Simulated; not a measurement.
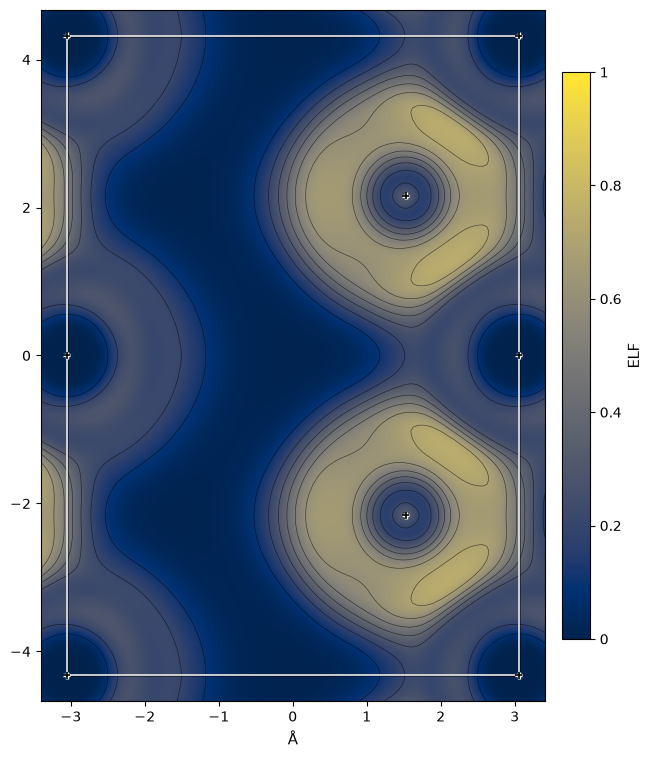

The electron localisation function on a plane through atoms (crosses mark nuclei in the plane).

Theory: DFT PBE+D3(BJ), scalar-relativistic, plane waves, PAW.

Candidates:
A. Ge (slab), a = 8.06 Å, b = 8.06 Å, c = 20.11 Å, α = 90.00°, β = 90.00°, γ = 120.00°. 
B. Ge$_{16}$H$_{6}$C$_{2}$SO (slab), a = 8.06 Å, b = 8.06 Å, c = 26.82 Å, α = 90.00°, β = 90.00°, γ = 120.00°. 
C. InAs, a = 6.11 Å, b = 6.11 Å, c = 6.11 Å, α = 90.00°, β = 90.00°, γ = 90.00°. Space group F-43m.

Question: Which system is this?

Answer: Candidate C: InAs on the (101) plane of the conventional cell, which holds In and As. In–As (2.65 Å): the ELF peaks at about 0.75 between the atoms.

Run times: 3 timed runs behind this needed 4.5 s to 16 min of wall time each, on 4 to 8 threads of Intel Xeon 6975P-C (Granite Rapids) or Intel Xeon Platinum 8259CL (Skylake/Cascade Lake). Shared hosts; development build.
